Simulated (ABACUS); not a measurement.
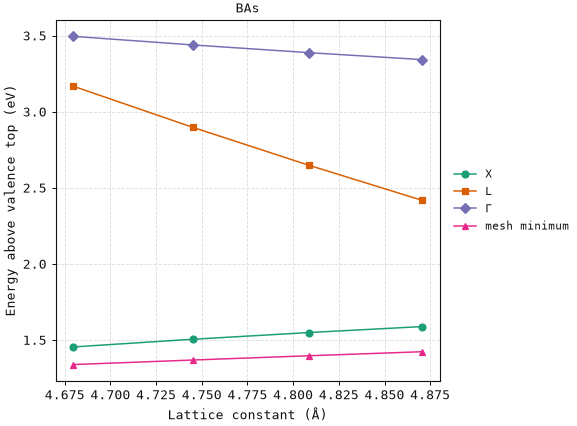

Lowest conduction level at each named k point, counted from the valence-band top at Γ, and the lowest one over the whole k mesh (the mesh minimum, which lies off these points).

System: zincblende BAs, space group F-43m, 2 atoms in the primitive cell. The cell is scaled uniformly. Method: r2SCAN, SG15 ONCV 1.2 PBE, no spin polarisation, no spin-orbit coupling, 6×6×6 k mesh, 1320 eV cutoff, Fermi-Dirac smearing of 0.05 eV (ABACUS 3.10.1).

Q: How does each level move from a = 4.679 Å to a = 4.871 Å?

A: X rises by 0.14 eV, L falls by 0.75 eV, Γ falls by 0.16 eV and the mesh minimum rises by 0.08 eV.

Q: What are the deformation potentials dE/d ln V?

A: Straight lines against ln V have slopes of +1.1 eV at X, −6.3 eV at L, −1.3 eV at Γ and +0.7 eV at the mesh minimum.

The values:
```csv
cell,X (eV),L (eV),Γ (eV),mesh minimum (eV)
a = 4.679 Å,1.45,3.17,3.50,1.34
a = 4.745 Å,1.51,2.90,3.44,1.37
a = 4.809 Å,1.55,2.65,3.39,1.40
a = 4.871 Å,1.59,2.42,3.34,1.42
```

The potentials were made for another functional. Spin-orbit coupling is left out, which matters for As. LDA, GGA and most meta-GGA functionals understate gaps.

Time and hardware: 4 timed runs behind this (r2SCAN equation of state; inputs of 2 atoms) took 10 to 11 s of wall time each, on 4 MPI ranks of Intel Xeon Platinum 8259CL (Skylake/Cascade Lake). Launch command: `OMP_NUM_THREADS=1 mpirun -np 4 abacus > log`. The hosts were shared with other jobs.
